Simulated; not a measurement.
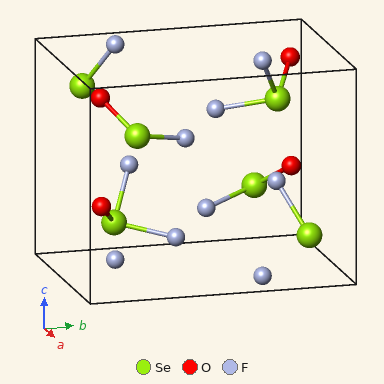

Ball-and-stick representation of a periodic structure, projected slightly off an axis. The lines enclose the conventional unit cell; boundary atoms appear with their images.

Size of the cell: a = 5.51 Å, b = 7.55 Å, c = 6.08 Å, α = 90.00°, β = 90.00°, γ = 90.00°.

The composition is SeOF₂.

> What is the Hermann-Mauguin symbol of the space group?

Pca2_1 (No. 29), with Se on 4a, O on 4a, F on 4a and F on 4a.

> Describe the environment of the O atoms.

One Se at about 1.6 Å.

> Give the coordination environment of Se.

Two F and one O in a trigonal pyramidal arrangement (about 1.8 Å to F, 1.6 Å to O).

> In how many dimensions do the bonds extend?

The bonds build separate SeOF2 groups.

The cell started as a structure listed in the Materials Project. Earlier steps of the study may have refined or changed the cell and positions. A calculation with the program used it as input.

The run behind this (16 atoms in its input) took 83 s of wall time on one thread of Intel Xeon Platinum 8259CL (Skylake/Cascade Lake), with a peak memory of 1.1 GiB. The host was shared with other jobs. The program was a development build.
